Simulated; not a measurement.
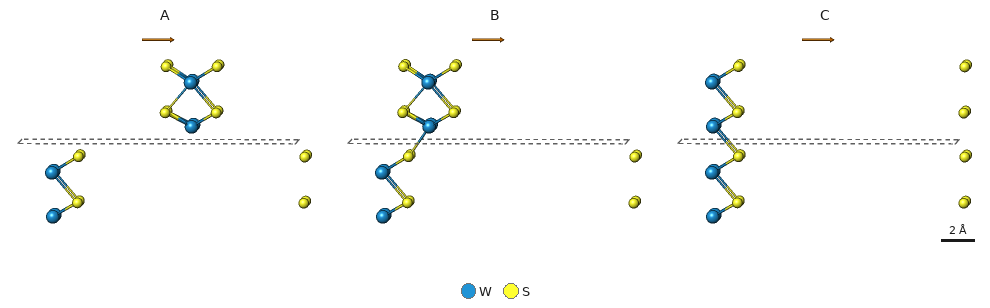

A scan of crystalline WS2 (P-6m2): the crystal above a cut along the (1 0 0) plane of the conventional cell (between a plane of S below and one of W above, 1.84 Å apart) is slid rigidly by fractions of an in-plane lattice vector 16.95 Å long (a generalised stacking fault). One cut stands in each cell, which starts 11.0 Å high; nothing is relaxed, and the dashed outline marks the cut, the arrow on top the direction of slip. The picture is a ball-and-stick view of the layers on both sides of the cut, seen from the side, nearly along the cut plane.

Theory: DFT r2SCAN, scalar-relativistic, plane waves, PAW. (plane-wave cutoff 500 eV; k-point mesh 8 × 2 × 3; occupations gaussian; smearing width 0.05 eV; no spin polarisation). Energies (free energies at the smearing named) are counted from the relaxed crystal.

Question: Rank the frames from lowest to highest energy.

Answer: Lowest first: C (the slip 0.00, 0 mJ/m²), B (the slip 0.167, 885 mJ/m²), A (the slip 0.50, 1587 mJ/m²). Over the whole scan: the curve starts and ends at zero, since a full lattice vector restores the crystal. Its highest computed point is 1679 mJ/m² at slip 0.083. The points are too sparse to place its extrema closely. Relaxation across the fault would lower the values. The band gap on the mesh, 1.98 eV in the reference, closes at 0.333, 0.50.

Limits of the set-up: without a dispersion correction the spacing of layers or molecules that only dispersion holds together is unreliable.

Time and hardware: 5 of the runs behind this (r2SCAN single point; inputs of 12 atoms) took 94 s to 2.5 min of wall time each (median 2.2 min), on 2 threads of Arm Neoverse V1. Launch command: `dft run input.yaml --threads 2 --pin off --max-ram 5120MiB --backend cpu --events-out ev --progress --plain --runs-dir out`. The hosts were shared, and the program was a development build.
